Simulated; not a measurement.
# A point defect in AlGa3N4: what the electrons do

Supercell: a = 8.94 Å, b = 8.94 Å, c = 8.94 Å, α = 90.00°, β = 90.00°, γ = 90.00°.

All numbers below come from DFT PBE, scalar-relativistic, plane waves, PAW.

Core electrons are frozen (PAW), so the maps are meaningful between the atoms, not at the nuclei.

## 1. The defect

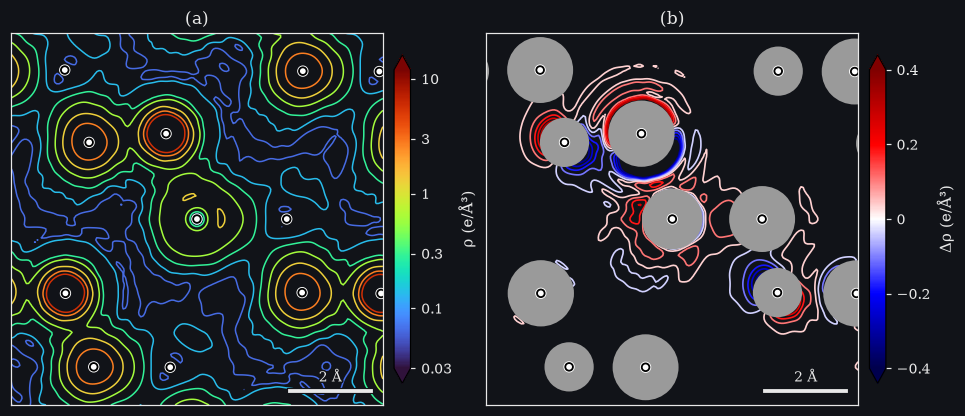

A point defect in AlGa3N4, in a 64-site supercell (relaxed): (a) valence pseudo-density and (b) its difference from the perfect crystal, on a plane through the defect site (centre) and two of its neighbours; periodic copies of the defect may show near the edges. Circles mark nuclei; grey discs cover the cores in (b).

Host space group P-43m; k mesh 2×2×2, Gaussian smearing of 0.05 eV; spin-polarised. The host cell comes from a database of computed structures, not from a measurement. Periodic copies of the defect are only 8.9 Å apart, so its states may overlap. The defect started at one place with small seeded moments; other sites and spin states weren't tried.

Which defect is it: a gallium vacancy, S on a nitrogen site or a nitrogen vacancy?

S on a nitrogen site: the site holds an atom whose density differs from that of its host twins. Counted by group (filled d shells left out), the cell holds 1 valence electron more than the perfect one, and no moment. The electron count is odd, yet no moment remains: both spins share partly filled bands (by smearing, or filled at some k-points only), which isn't shown to be the ground state.

## 2. States near the Fermi level

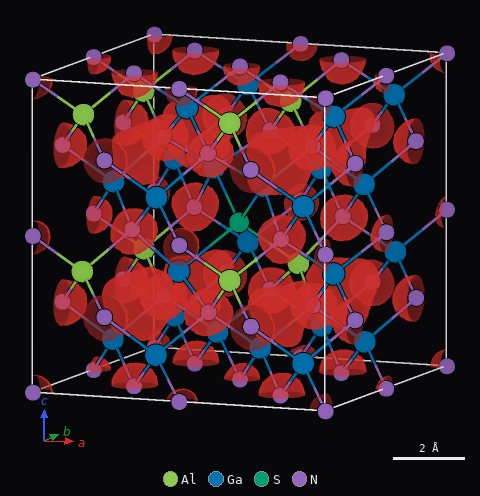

S on a nitrogen site in AlGa3N4 (64-site supercell, relaxed). Density of the Kohn–Sham states between −0.25 and +0.25 eV from the Fermi level, scaled to one electron: red surface at 0.003 1/Å³, in the supercell (defect at the centre) seen slightly off an axis.

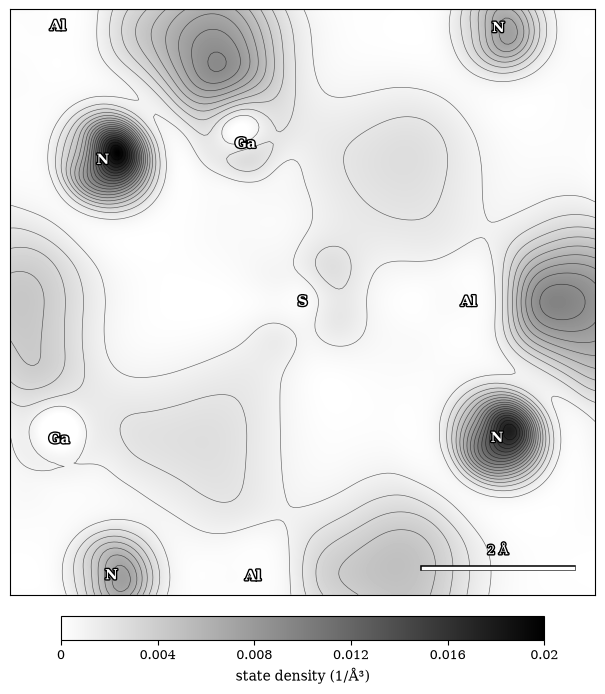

Also shown: a map on a plane through the defect site (centre) and two of its neighbours; periodic copies of the defect may show near the edges.

Describe this state.

The summed density of these states is spread over much of the cell: about 10 % lies on the five atoms within 2.3 Å of the site, out of 64. Shares are sums over atomic cells sized by the Bader volumes. Projected on a minimal set of atomic orbitals, a measure other than the cells, its character is Ga 4p (35 %), N 2s (30 %) and N 2p (15 %). The window holds 2.0 one-electron states a cell. The perfect supercell's gap on this k mesh is 2.3 eV (semilocal functionals narrow gaps, and a coarse mesh can miss the band edges). The defect cell has no gap at its Fermi level, and these states belong to a host band.

## 3. Changing the charge

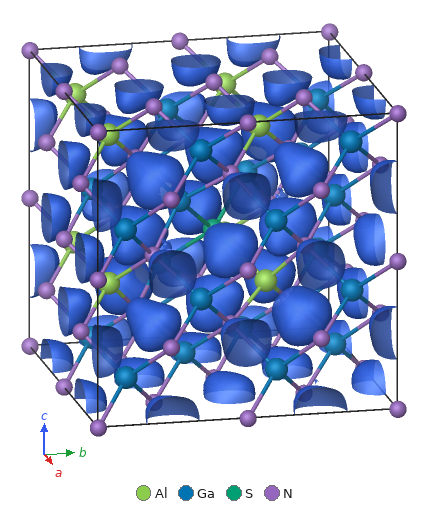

S on a nitrogen site in AlGa3N4 (64-site supercell, charge +1 at the neutral defect's positions). Change of density from the neutral defect, for each electron removed, positive where density is lost: blue surfaces at +0.003, none at −0.003 1/Å³, in the supercell (defect at the centre) seen slightly off an axis (the regions close to the nuclei are left out). Cores are masked to 0.8 Å (Al), 0.8 Å (Ga), 0.7 Å (S) and 0.6 Å (N).

Host space group P-43m; k mesh 2×2×2, Gaussian smearing of 0.05 eV; spin-polarised; the charge is compensated by a uniform background, with no correction for the cell's size. The host cell comes from a database of computed structures, not from a measurement. Periodic copies of the defect are only 8.9 Å apart, so its states may overlap. The defect started at one place with small seeded moments; other sites and spin states weren't tried.

Does the defect hold the charge?

The map is the change of the whole density, so it holds the host's screening as well as the carrier: under 10 % of it stands above the even share that like atoms far from the site hold, and about 10 % lies on the five atoms within 2.3 Å of the site, out of 64. Shares are sums over atomic cells sized by the Bader volumes. Neither charge state keeps a moment in this calculation; in the one with an odd electron count both spins share partly filled bands, which isn't shown to be the ground state. The neutral cell has no gap at its Fermi level: its highest electrons sit in a partly filled band, so moments needn't be whole; PBE's narrow gaps, its spreading of carriers and the small cell can add to this.

Run times: 5.1 min (neutral defect), 16 s (perfect supercell), 6.1 min (state densities) and 5.1 min (charged defect), on 8 threads of Arm Neoverse N1, with other jobs on the host.
